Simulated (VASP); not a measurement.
## A series of single points on Cd

System: Cd (2 atoms in the cell).
Method: Kohn-Sham DFT of a periodic cell, PBE, VASP PAW PBE potentials, recommended, no spin polarisation (VASP 6.6.1).

The 7 runs differ only in the geometry, by an even scaling of the cell at fixed fractional positions. The structure derives from an entry of the Crystallography Open Database.

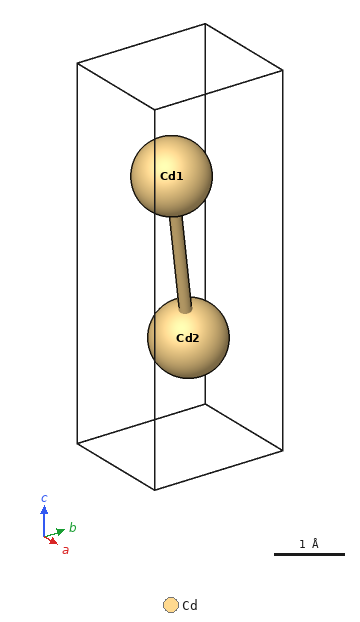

Figure 1. The structure of run 4 (ball-and-stick view of the cell of the calculation, seen slightly off an axis; atoms are numbered from 1 in the order of the input).

## INCAR of run 4
```
SYSTEM = Cd
  PREC = Accurate
  ENCUT = 520
  EDIFF = 1E-7
  ISMEAR = -1
  SIGMA = 0.05
  LREAL = .False.
  LASPH = .True.
  NELM = 60
  ALGO = Normal
  ISIF = 2
  LWAVE = .False.
  LCHARG = .False.
  GGA = PE
  NBANDS = 19
```

## KPOINTS of run 4
```
Automatic mesh
0
Gamma
  10 10 5
  0 0 0
```

## POSCAR of run 4
```
Cd
1.0
    2.9788700000      0.0000000000      0.0000000000
   -1.4894350000      2.5797770946      0.0000000000
    0.0000000000      0.0000000000      5.6176500000
Cd
2
Direct
    0.6666666667      0.3333333333      0.7500000000
    0.3333333333      0.6666666667      0.2500000000
```

Command:
```bash
cat potpaw_PBE.64/Cd/POTCAR > POTCAR
mpirun -np 1 vasp_std > vasp.out
```

Lattice vectors (Å) and fractional positions of run 4:
```
   2.978870    0.000000    0.000000
  -1.489435    2.579777    0.000000
   0.000000    0.000000    5.617650
Cd  0.666667  0.333333  0.750000
Cd  0.333333  0.666667  0.250000
```

Run 5 has the same physical settings and fractional positions; its lattice vectors (Å) are:
```
   2.998598    0.000000    0.000000
  -1.499299    2.596862    0.000000
   0.000000    0.000000    5.654854
```

## Results, with one run withheld

```tsv
run	volume per atom (Å³)	free energy per atom, from the lowest run given (meV)	pressure (GPa)
1	20.290	55.97	7.91
2	20.722	37.09	6.14
3	21.154	22.69	4.58
4	21.585	12.23	3.21
5	22.017	?	?
6	22.449	1.29	0.95
7	22.880	0.00	0.02
```

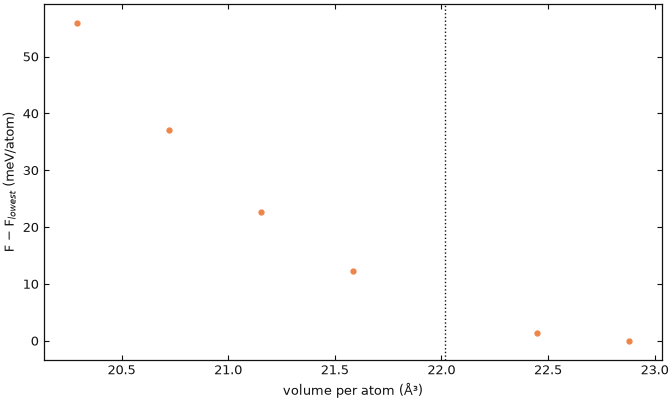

Figure 2. Free energy per atom of the runs given; the dotted line marks run 5.

Estimate the energy of run 5 from the others.

A cubic polynomial in V^(−2/3) (the Birch–Murnaghan form), fitted to the 6 runs given, misses them by at most 0.01 meV per atom. With x = V^(−2/3) − 0.12941 Å⁻², it reads F = 14.436 + 5482.5 x + 5.4014e+05 x² + 3.6625e+06 x³ (meV per atom). At run 5 it gives 5.24 meV per atom, and the run itself gives 5.24. The slope of the fit gives a pressure −dF/dV of 2.01 GPa there, and the run prints 2.01 GPa. The fit has no minimum inside this range.

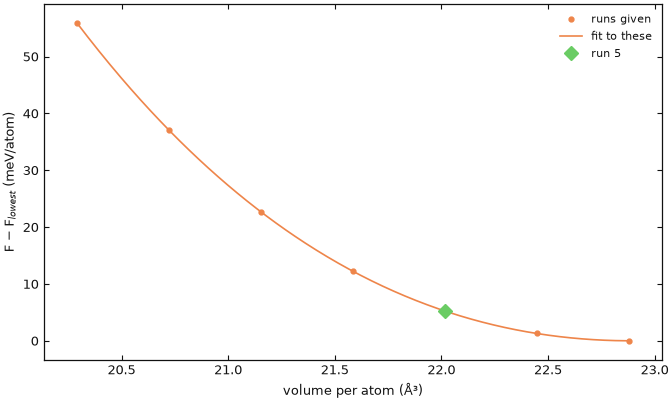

Figure 3. The fit and the withheld run.

## OSZICAR and lines of OUTCAR (run 5)
```
N       E                     dE             d eps       ncg     rms          rms(c)
DAV:   1     0.173507220802E+03    0.17351E+03   -0.13085E+04  1596   0.127E+03
DAV:   2     0.242688541439E+01   -0.17108E+03   -0.16528E+03  1665   0.332E+02
DAV:   3    -0.158602556300E+01   -0.40129E+01   -0.40051E+01  1832   0.576E+01
DAV:   4    -0.159309742307E+01   -0.70719E-02   -0.70714E-02  1786   0.230E+00
DAV:   5    -0.159311952483E+01   -0.22102E-04   -0.22102E-04  1772   0.125E-01    0.429E+00
DAV:   6    -0.149922847204E+01    0.93891E-01   -0.23515E-01  1758   0.577E+00    0.345E+00
DAV:   7    -0.149517449581E+01    0.40540E-02   -0.26291E-02  1747   0.152E+00    0.165E+00
DAV:   8    -0.149560716135E+01   -0.43267E-03   -0.34324E-03  1710   0.709E-01    0.892E-02
DAV:   9    -0.149565079826E+01   -0.43637E-04   -0.22882E-05  1827   0.498E-02    0.364E-02
DAV:  10    -0.149569205021E+01   -0.41252E-04   -0.35509E-05  1729   0.571E-02    0.377E-03
DAV:  11    -0.149569198244E+01    0.67770E-07   -0.36035E-08  1425   0.174E-03
   1 F= -.14956920E+01 E0= -.14946546E+01  d E =-.207469E-02
[... from OUTCAR:]
  free energy    TOTEN  =        -1.49569198 eV
  energy without entropy =       -1.49361729  energy(sigma->0) =       -1.49465464
 E-fermi :   2.7255     XC(G=0): -10.9285     alpha+bet : -6.6810
  free  energy   TOTEN  =        -1.4956919824 eV
  energy  without entropy=       -1.4936172937  energy(sigma->0) =       -1.49465464
```

Wall time of the runs with 2 atoms in the input: PBE single point, 13 s; PBE equation of state (6 runs), 17 to 22 s each. They ran on one MPI rank of Intel Xeon Platinum 8488C (Sapphire Rapids). Each time covers all that its run computed. The hosts were shared with other jobs.
